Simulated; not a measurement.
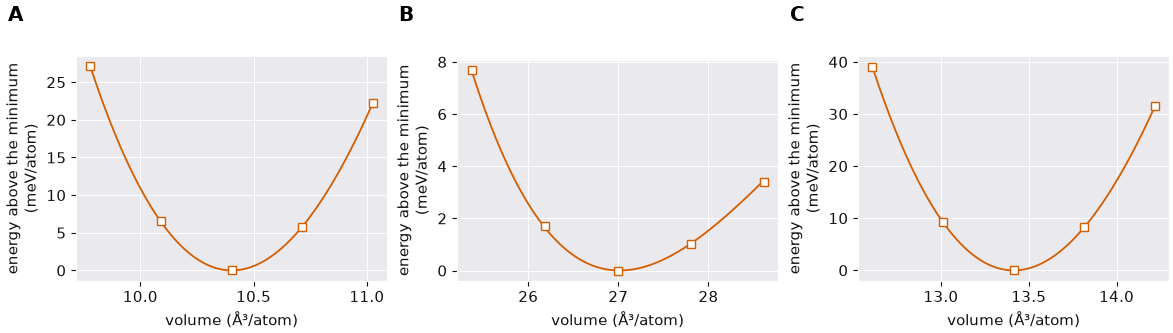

Each panel shows the energy above the minimum against volume for one of these solids: AlN, P6_3mc (No. 186); Si₂W, I4/mmm (No. 139); Te₂Mo, P6_3/mmc (No. 194).

Calculation: third-order Birch-Murnaghan fit to density functional energies at scaled volumes of the given relaxed cell, shape and atoms relaxed at each volume (as far as symmetry leaves them free); energies count from the fitted minimum; plane waves with PAW datasets, Γ-centred k mesh. Level: r2SCAN, no spin polarisation.

### Match the panels to the solids.

A is AlN (energy above the minimum from 0.0 meV/atom to 27.1 meV/atom, V0 10.4 Å³/atom, B0 210 GPa); B is Te₂Mo (energy above the minimum from 0.0 meV/atom to 7.7 meV/atom, V0 27.01 Å³/atom, B0 17.2 GPa); C is Si₂W (energy above the minimum from 0.0 meV/atom to 39.1 meV/atom, V0 13.41 Å³/atom, B0 233 GPa).

For Te₂Mo, limits of the calculation: pressure derivative unusual.

Cost: 15 of the runs behind this (inputs of 3 to 6 atoms) took 23 s to 2.2 min of wall time each (median 64 s), on 1 to 2 threads of Intel Xeon Platinum 8259CL (Skylake/Cascade Lake) or Intel Xeon Platinum 8488C (Sapphire Rapids). The hosts were shared, so the times are rough. The program was a development build.
